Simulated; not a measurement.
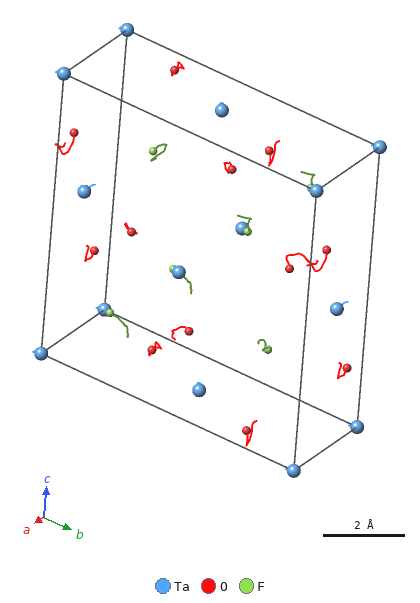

First-principles dynamics of a 16-atom cell of TaO2F (set up in P4/mmm), 72 fs long. Lines trace each atom's path, in the colour of its element; spheres stand at the starting positions. Seen slightly off an axis in the simulation cell.

The calculation used an electronic-structure code, DFT PBE, scalar-relativistic, plane waves, PAW. Settings: plane-wave cutoff 420 eV; k-point mesh 2 × 2 × 2; Fermi-Dirac smearing 0.224 eV; volume 1.1 times that of the reference cell; Langevin thermostat (NVT); set temperature 2600 K; time step 2 fs; friction 0.05 per fs.

### What do the traces tell about the motion?

Root-mean-square distances from the starting positions over the second half, with the common drift of all atoms taken out: F 0.47 Å, O 0.37 Å, Ta 0.18 Å. The run lasts only 72 fs, too short to tell vibration from diffusion.

Run time: the PBE dynamics run behind this (16 atoms in its input) took 1.9 min of wall time on 4 threads of Intel Xeon Platinum 8488C (Sapphire Rapids), with a peak memory of 0.81 GiB. The host was shared with other jobs. The program was a development build.
